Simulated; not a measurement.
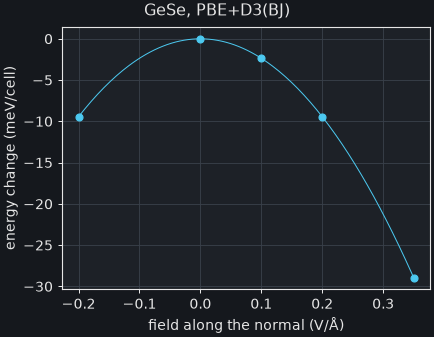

Energy change against field along the normal for GeSe (a slab or sheet, periodic in two directions).

A parabola through the points at small field, E = −pF − αF²/2, gives a polarisability α of 0.47 e·Å²/V per cell and a dipole p of 0.000 e·Å, zero within the fit. Among the computed points the energy change is highest at 0.00 V/Å and falls on both sides, to −9.44 meV/cell at −0.20 V/Å and −28.92 meV/cell at 0.35 V/Å, as the field polarises the system.

How it was computed, with an electronic-structure code: a free-standing sheet in an external electric field along +c, atoms held, the sheet is isolated along c, plane waves with PAW datasets, Γ-centred k mesh. Level: PBE with D3(BJ), no spin polarisation.

- wave cutoff: 420 eV
- k mesh: 8×6×1
- occupations: Gaussian
- smearing width: 0.02 eV
- cell kind: slab
- boundary: isolated

Structure:
```xyz
4
Lattice="3.9627 0.0000 0.0000 0.0000 4.2337 0.0000 0.0000 0.0000 31.5581" Properties=species:S:1:pos:R:3 pbc="T T T"
Ge    2.9720    2.5359   14.5675
Se    0.9907    0.0737   14.4787
Se    2.9720    2.1905   17.0794
Ge    0.9907    0.4190   16.9906
```

Note: gap smaller between mesh points.

Run times: 4 timed runs behind this (PBE+D3(BJ) single point; inputs of 4 atoms) took 46 to 51 s of wall time each, on 2 threads of Intel Xeon Platinum 8259CL (Skylake/Cascade Lake). Launch command: `dft run input.yaml --threads 2 --pin off --max-ram 5120MiB --backend cpu --events-out ev --progress --plain --runs-dir out`. The hosts were shared with other jobs. The program was a development build.
